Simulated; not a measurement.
**CaAs$_{2}$Pd$_{2}$: density, localisation and related maps**

```
CELL_PARAMETERS angstrom
4.30979 0.00000 0.00000
0.00000 4.30979 0.00000
0.00000 0.00000 10.22673
ATOMIC_POSITIONS crystal
Pd 0.50000 0.00000 0.25000
Pd 0.00000 0.50000 0.75000
Pd 0.00000 0.50000 0.25000
Pd 0.50000 0.00000 0.75000
As 0.00000 0.00000 0.62025
As 0.50000 0.50000 0.12025
As 0.00000 0.00000 0.37975
As 0.50000 0.50000 0.87975
Ca 0.00000 0.00000 0.00000
Ca 0.50000 0.50000 0.50000
```

Space group I4/mmm; a structure from a database of computed crystals, not necessarily the ambient phase.

Computed with Kohn-Sham DFT of a periodic cell, r2SCAN, built-in PAW.

In a PAW calculation such maps are meaningful between the atoms, not at the nuclei.

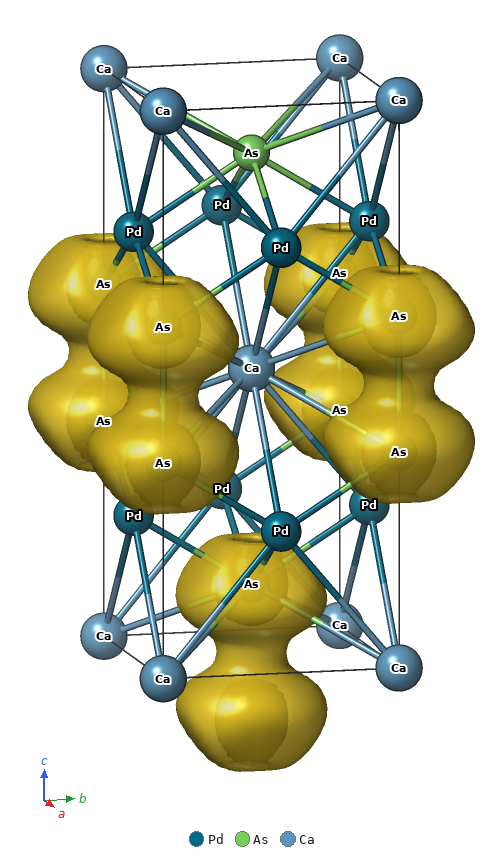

Figure 1. Isosurface of the electron localisation function at 0.55 (yellow), seen slightly off an axis. Core shells and regions of very low density are left out. Sticks mark near contacts.

Describe the localisation domains.

Answer. At this value the surface marks out two regions between bonded As–As atoms, counted in one cell of 10 atoms. Any copies at cell faces, edges or corners count once.


As–As (2.46 Å): the ELF peaks at about 0.65 between the atoms. As–Pd (2.53 Å): the ELF is about 0.30 at the midpoint.

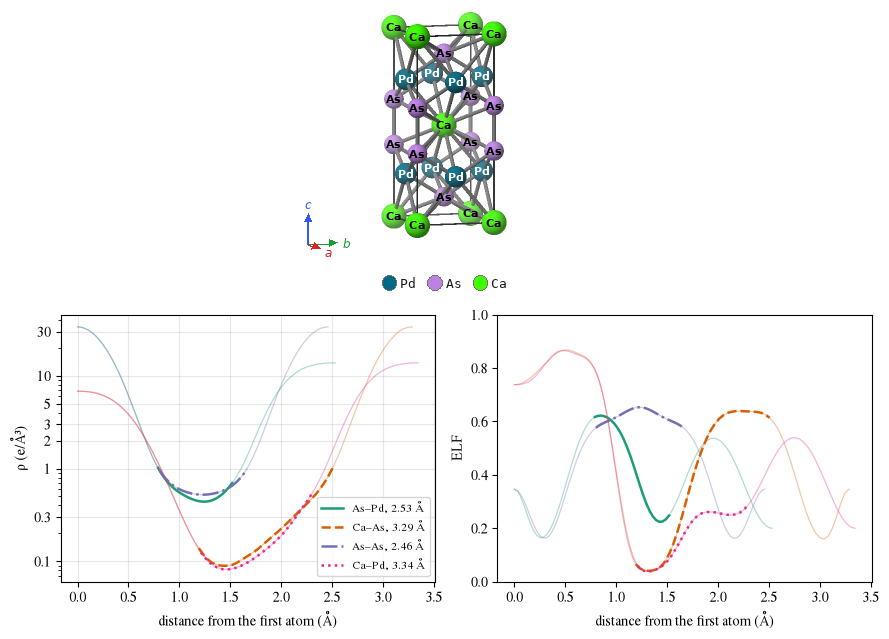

Figure 2. Valence pseudo-density and electron localisation function along straight lines between neighbouring atoms. Thin, pale parts lie inside the atomic spheres. The structure is drawn too.

What can be read from the curves?

Answer. As–Pd (2.53 Å): ρ is about 0.44 e/Å³ halfway; the ELF is about 0.30 at the midpoint.
Ca–As (3.29 Å): ρ at the midpoint is about 0.11 e/Å³, with its minimum of 0.09 e/Å³ about 1.4 Å from Ca; the ELF is about 0.25 at the midpoint and 0.05 at its lowest between the atoms.
As–As (2.46 Å): the density is about 0.52 e/Å³ at the midpoint; the ELF peaks at about 0.65 between the atoms.
Ca–Pd (3.34 Å): the density is about 0.1 e/Å³ at the midpoint, with its minimum of 0.08 e/Å³ about 1.5 Å from Ca; the ELF is about 0.20 at the midpoint (no localised pair shows between them).

Metal or insulator at this level of theory?

Answer. It has no gap at the Fermi level in this calculation.

Timing: the r2SCAN band structure behind this (5 atoms in its input) took 62 s of wall time on 2 threads of Arm Neoverse V1, with a peak memory of 1.1 GiB. Launch command: `dft run input.yaml --threads 2 --pin off --max-ram 5632MiB --backend cpu --events-out ev --progress --plain --runs-dir out`. The host was shared, so the time is rough. The program was a development build.
